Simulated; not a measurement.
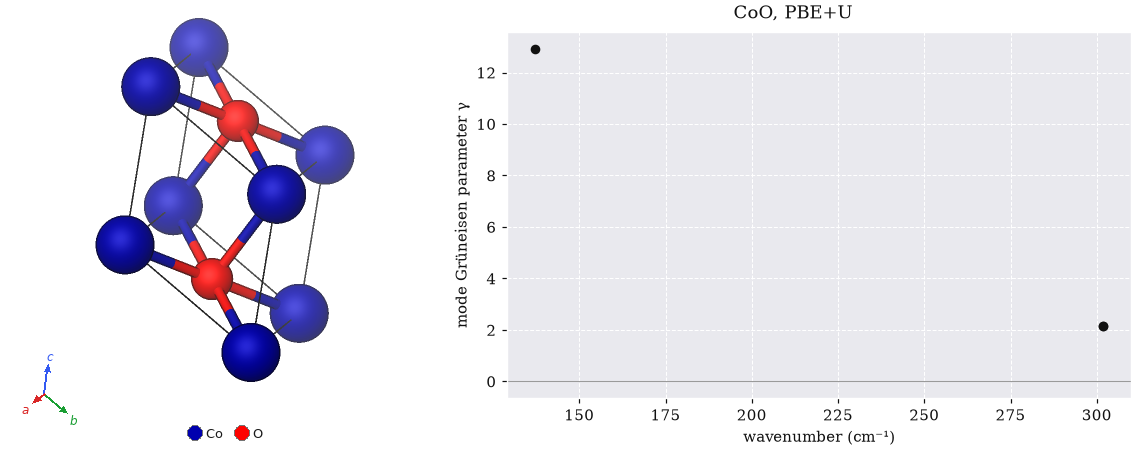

The plot gives the computed mode Grüneisen parameters against frequency for CoO, space group I4/mmm (No. 139). The cell is drawn beside the plot.

The given structure:
```
CELL_PARAMETERS angstrom
-1.49885 1.49885 2.26537
1.49885 -1.49885 2.26537
1.49885 1.49885 -2.26537
ATOMIC_POSITIONS crystal
Co 0.00000 0.00000 0.00000
O 0.50000 0.50000 0.00000
```

How it was computed, with an electronic-structure code: mode Grüneisen parameters, minus d ln(frequency) over d ln(volume), from cells at 0.98 and 1.02 times the rest volume with shape and atoms relaxed, modes matched by rank; plane waves with PAW datasets, Γ-centred k mesh. Level: PBE+U, collinear spin. Hubbard U_eff: Co d 3.32 eV. The state reached is ferromagnetic.

wave cutoff 420 eV; k mesh 16×16×16; occupations Gaussian; smearing width 0.01 eV; phonon method linear response; q mesh 1×1×1.

### What range do the mode Grüneisen parameters cover, and does any mode soften under pressure?

They run from 2.14 to 12.93; none is negative, so every mode shown stiffens under compression.

Note: a crossing between the sampled k points may be missed; another magnetic order may lie lower; magnetic order left open by machine; magnetic order settling ended; state may not be the lowest.

The computed values:

```json
{"at": "(0 0 0)", "frequency (cm⁻¹)": "137.3", "γ": "12.93"}
{"at": "(0 0 0)", "frequency (cm⁻¹)": "301.8", "γ": "2.14"}
{"at": "(0 0 0)", "frequency (cm⁻¹)": "301.8", "γ": "2.14"}
```

Wall times, where recorded: PBE+U cell relaxation (2 atoms), 80 s; PBE+U fixed-volume relaxation (2 runs, 2 atoms), 2.1 to 2.3 min each; PBE+U phonon run (2 runs), 9.5 to 9.8 min each. They ran on one thread of Arm Neoverse V2 or Intel Xeon Platinum 8488C (Sapphire Rapids). Each time covers all that its run computed. The hosts were shared with other jobs. The program was a development build.
